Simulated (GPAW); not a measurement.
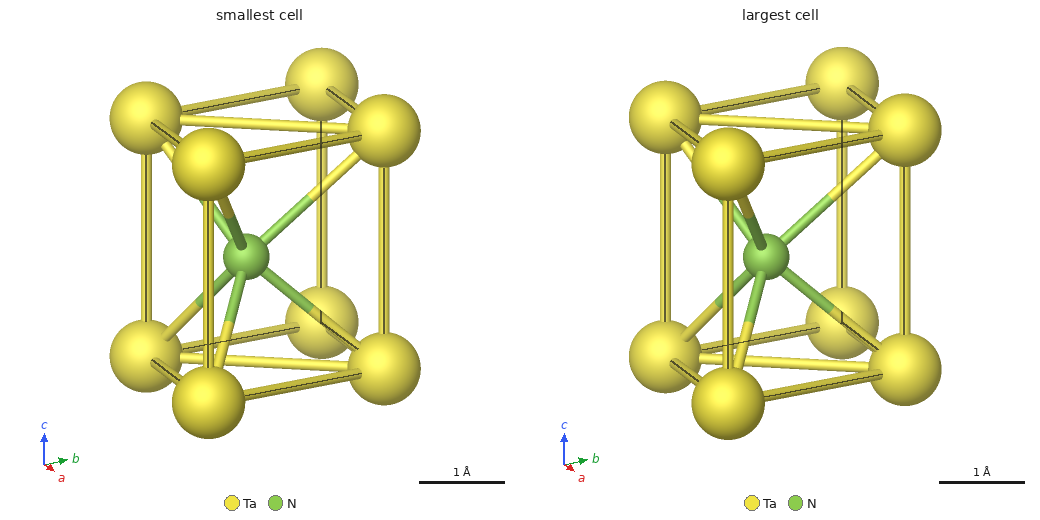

TaN, tungsten carbide (WC) type, space group P-6m2 (No. 187), relaxed (cell and atoms, zero pressure) with five choices of dispersion term on top of PBEsol; the smallest and the largest of the relaxed conventional cells are drawn to one scale (sticks follow a distance rule). The start was a structure as deposited in the Crystallography Open Database.

Alike in all runs: GPAW 26.7.0; functional PBEsol; potentials PAW data sets generated in the run's folder for this functional; cutoff 800 eV; k mesh 9 × 9 × 8 on the run's cell of 2 atoms; occupations fermi-dirac, width 0.05 eV; no spin polarisation; no spin-orbit coupling. All runs are metallic.

| level | volume (Å³/atom) | a (Å) | c (Å) |
| --- | --- | --- | --- |
| D3(BJ) | 10.42 | 2.904 | 2.855 |
| none | 10.62 | 2.924 | 2.871 |
| D4 | 10.54 | 2.916 | 2.863 |
| D3 | 10.50 | 2.909 | 2.867 |
| D3(BJ)-ATM | ? | ? | ? |

Q: What does D3(BJ)-ATM give?

A: Volume 10.47 Å³/atom; a 2.908 Å; c 2.858 Å. That is between D3(BJ) and D3 in volume.

Q: Order the levels by the relaxed volume, smallest first.

A: D3(BJ) (10.42 Å³/atom), D3(BJ)-ATM (10.47 Å³/atom), D3 (10.50 Å³/atom), D4 (10.54 Å³/atom), none (10.62 Å³/atom). Rows within a few tenths of a per cent can't be told apart.

Caveat: later steps reuse the first step's grids; pairwise dispersion terms can overbind metals strongly; spin-orbit coupling is left out, which matters for Ta, if less for volumes and forces than for levels.

Run times: 5 timed runs behind this (inputs of 2 atoms) needed 50 to 93 s of wall time each (median 62 s), on one thread of Arm Neoverse V2. Of these: PBEsol cell relaxation, 50 s; PBEsol+D3(BJ) cell relaxation, 61 s; PBEsol+D3 cell relaxation, 62 s; PBEsol+D4 cell relaxation, 93 s. The times give a sense of scale, and aren't a controlled comparison. The hosts were shared, so the times are rough.
